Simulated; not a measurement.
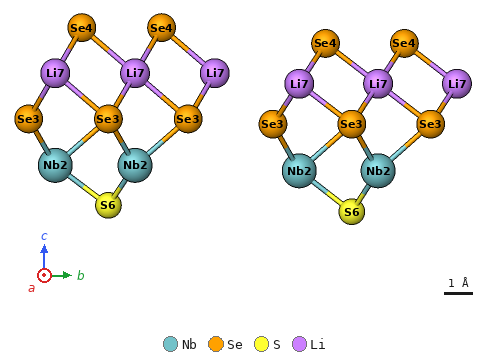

Two geometries of a crystal of LiNb2Se2S2 (set up in P-3m1) (coarse preliminary run), drawn at one scale. One is the start of a relaxation, the other its converged end. The picture is a ball-and-stick view of the atoms within 4.2 Å of the atom that moves most (axes of the cell of the calculation), seen along the a axis.

Theory: DFT PBE+D3(BJ), scalar-relativistic, plane waves, PAW. Set-up: plane-wave cutoff 420 eV; k-point mesh 6 × 6 × 2; occupations gaussian; smearing width 0.1 eV; no spin polarisation; cell and atoms relaxed; force threshold 0.0325 eV/Å; at most 70 steps.

Which geometry has the lower energy?

Answer. The left one is the relaxed one. Case: 1 Li put on empty site 1 of 1 host cells, relaxed. Over 4 accepted moves (6 points after the start) the energy falls by 0.162 eV per cell of the calculation. The largest force component goes from 0.62 to 0.01 eV/Å. Pressure: 3.13 GPa at the start and 0.00 GPa at the end. The line search rejected the trial step at point 4 of the run, counted from 0. At 1 point the geometry stayed and the basis and grid were re-selected for the new cell (energy shift of 0.7 meV per cell of the calculation at most each time). The largest moves relative to the cell, 0.15 Å, are those of Se3 and Se4. Se3 goes along −c. By element the largest moves are Se 0.15 Å, Nb 0.08 Å. S and Li stay in place. Cell: a = b 3.366 → 3.404 Å (+1.1 %), c 12.060 → 12.451 Å (+3.2 %). Volume +5.6 %. Some distances before and after: Se3–Li7 2.450 → 2.590 Å, Nb2–Se3 2.598 → 2.609 Å, Nb2–S6 2.463 → 2.459 Å. Among the angles between lasting bonds that change: Se3–Li7–Se3 86.8° → 82.2°, Se3–Li7–Se4 93.2° → 97.8°, Li7–Se3–Li7 86.8° → 82.2°. The space group stays P-3m1 (No. 164). Cost: 10 s on 2 threads of Intel(R) Xeon(R) 6975P-C (Granite Rapids) (shared host), peak memory 0.5 GiB.
